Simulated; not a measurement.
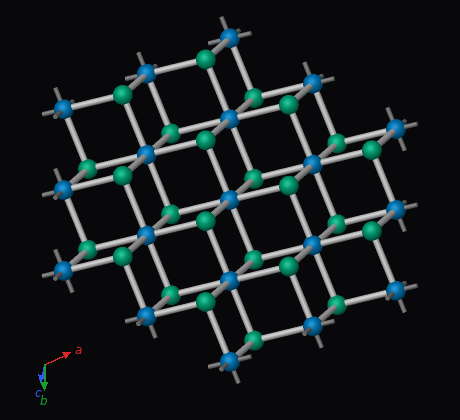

The net above was derived from one of the structures below (computed or model cells, partly hypothetical) by pruning terminal atoms and folding two-connected atoms into edges (only the bonds listed count; of a layer or chain structure one layer or chain is shown).

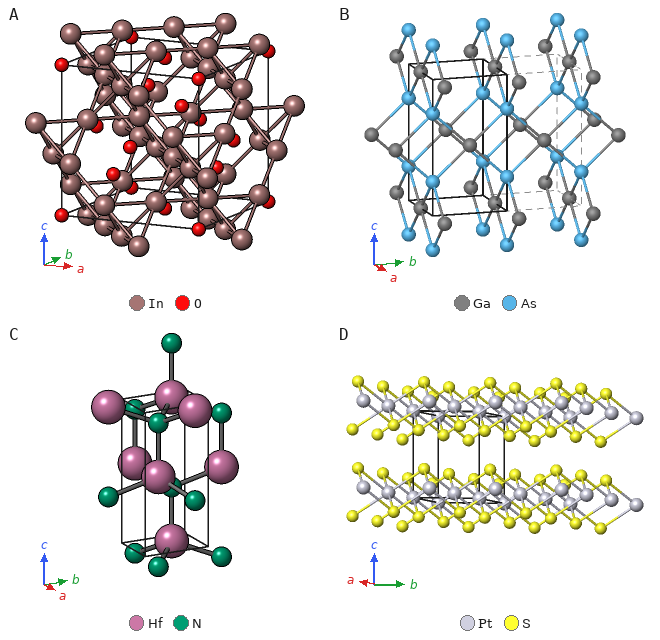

A: In₂O (bonds: In–In below 3.3 Å)
B: GaAs (bonds: As–Ga below 2.9 Å)
C: HfN (bonds: Hf–N below 2.4 Å)
D: PtS2 (bonds: Pt–S below 2.7 Å)
All are geometries used in or obtained from electronic-structure calculations.

### Which structure gives this net?

D, PtS2: a binodal (3,6)-connected, two-periodic (layers) net; S is a 3-connected node; Pt is a 6-connected node, in the ratio 2:1. It is the kgd net, known from the layers of CdI2 (1T type). The others give a uninodal 6-connected, three-periodic net (A), a binodal (4,4)-connected, three-periodic net (B) and a uninodal 4-connected, three-periodic net (C).

Time and hardware: 4 timed runs behind this (inputs of 3 to 6 atoms) took 33 s to 2.8 min of wall time each, on one thread of various AMD EPYC and Arm Neoverse processors. The hosts were shared, so the times are rough. The program was a development build.
